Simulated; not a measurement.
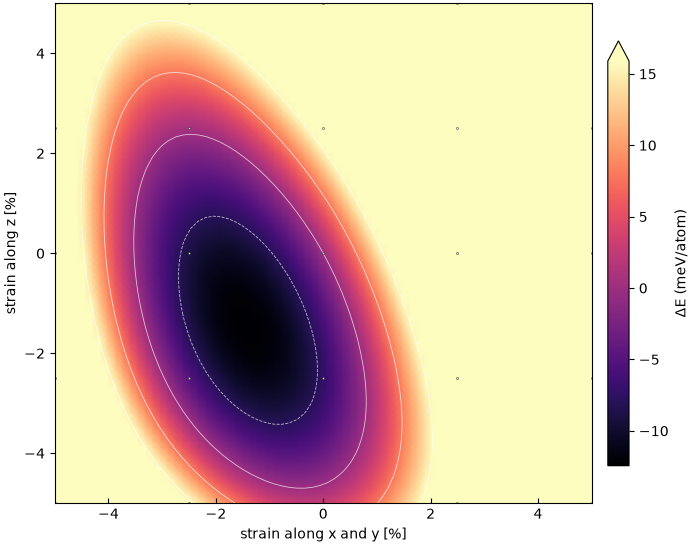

AlN (Fm-3m, No. 225; 2 atoms in the cell). The cell is strained homogeneously, by one strain along x and y and another along z, with fractional coordinates fixed (x, y and z along the cube axes). The first coordinate is: strain along x and y; the second: strain along z. The scan uses a 5 × 5 grid. All energies are given in meV/atom relative to the unstrained cell. The reference cell is the one listed in the database, not relaxed at this level. Theory: DFT LDA, scalar-relativistic, plane waves, PAW. Settings: cutoff 420 eV, k-mesh 10×10×10, gaussian smearing 0.05 eV, no spin polarisation.

The picture shows a smooth colour map with a few white contour lines, dots at the grid points, one colour for all values above the top of the scale. Between grid points the surface is interpolated.

Estimate the clamped-ion elastic constants that this map fixes.

With the cell volume of 16.8 Å³, the curvatures of the interpolated surface at its minimum give C₁₁ + C₂₂ + 2C₁₂ ≈ 1300 GPa, C₃₃ ≈ 480 GPa and C₁₃ + C₂₃ ≈ 340 GPa (clamped ions, Cartesian axes of the cell). A stretch of 1 % along z with free sides (kept equal in x and y) would change the in-plane lengths by about −0.26 %.
